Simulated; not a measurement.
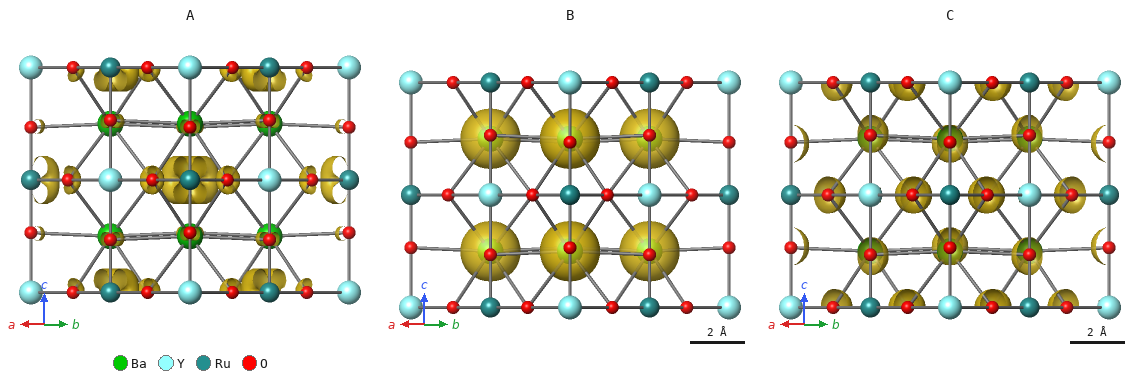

Ba₂YRuO₆: densities of the states in three energy windows, as isosurfaces (each at a level of its own) in the conventional cell.

Space group Fm-3m; the calculation finds a residual pressure of about 2 GPa at this fixed cell. It comes out metallic at this level (no spin, no Hubbard term), which in such compounds can be an artefact.

All numbers below come from an electronic-structure code, DFT PBE, scalar-relativistic, plane waves, PAW.

Core electrons are frozen (PAW), so the fields are smoothed inside the atomic spheres.

Match the panels to the energy ranges (zero at the Fermi level): −18.4 to −16.8 eV, −12.2 to −11.5 eV and −1.2 to 0.0 eV.

Answer. Panel A: −1.2 to 0.0 eV, the filled states just under the Fermi level, mainly Ru 4d (55 %) and O 2p (35 %).
Panel B: −12.2 to −11.5 eV, a separate group of bands, mainly Ba 5p (95 %).
Panel C: −18.4 to −16.8 eV, a separate group of bands (semicore or deep states), mainly O 2s (80 %).
The characters are Löwdin shares on a minimal set of atomic orbitals.

Time and hardware: of two timed runs behind this (inputs of 10 atoms), the shorter needed 5 s of wall time and the longer 31 s, on 2 threads of Arm Neoverse V2. The hosts were shared, so the times are rough. The program was a development build.
